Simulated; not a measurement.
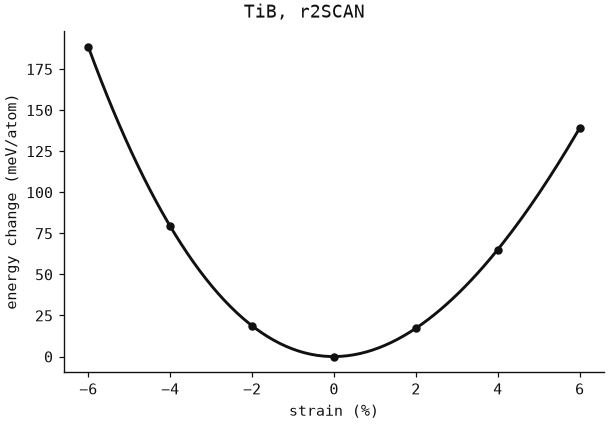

Plotted: energy change against strain for TiB, space group F-43m (No. 216).

The given structure:
```yaml
crystal:
  lattice:
    - [2.47672, 2.47672, 0.00000]
    - [-2.47672, 2.47672, 0.00000]
    - [0.00000, 0.00000, 4.95344]
  atoms:
    - { symbol: Ti, position: [0.50000, 0.00000, 0.25000] }
    - { symbol: Ti, position: [0.00000, 0.50000, 0.75000] }
    - { symbol: B, position: [0.00000, 0.00000, 0.00000] }
    - { symbol: B, position: [0.50000, 0.50000, 0.50000] }
```

Computed with an electronic-structure code: energy, stress and cell of a relaxed crystal along a series of strains, atoms and what the cell freedom names relaxed within the symmetry; stress is positive in compression; plane waves with PAW datasets, Γ-centred k mesh; energies extrapolated to zero smearing. Level: r2SCAN, no spin polarisation.

| setting | value |
| --- | --- |
| wave cutoff | 500 eV |
| k mesh | 16×16×10 |
| occupations | Gaussian |
| smearing width | 0.1 eV |
| strain kind | isotropic |
| cell freedom | cell held, all vectors scaled |

From this curve and the settings, what does the calculation give for the volume change, stress xx and stress zz at the same points?

The volume change rises from −16.94 % at strain −6 % to 19.10 % at 6 %. The stress xx falls from 27.06 GPa at strain −6 % to −13.35 GPa at 6 %, and changes sign near 0 %. The stress zz falls from 27.14 GPa at strain −6 % to −13.34 GPa at 6 %, and changes sign near 0 %.

```csv
strain (%),volume change (%),stress xx (GPa),stress zz (GPa)
-6,-16.94,27.06,27.14
-4,-11.53,15.99,16.04
-2,-5.88,7.09,7.13
0,0.00,0.00,0.03
2,6.12,-5.61,-5.59
4,12.49,-9.99,-9.97
6,19.10,-13.35,-13.34
```

Cost: 7 timed runs behind this (r2SCAN single point; inputs of 4 atoms) needed 65 s to 1.8 min of wall time each (median 82 s), on one thread of Arm Neoverse V1. Launch command: `dft run input.yaml --threads 1 --pin off --max-ram 2560MiB --backend cpu --events-out ev --progress --plain --runs-dir out`. The hosts were shared with other jobs. The program was a development build.
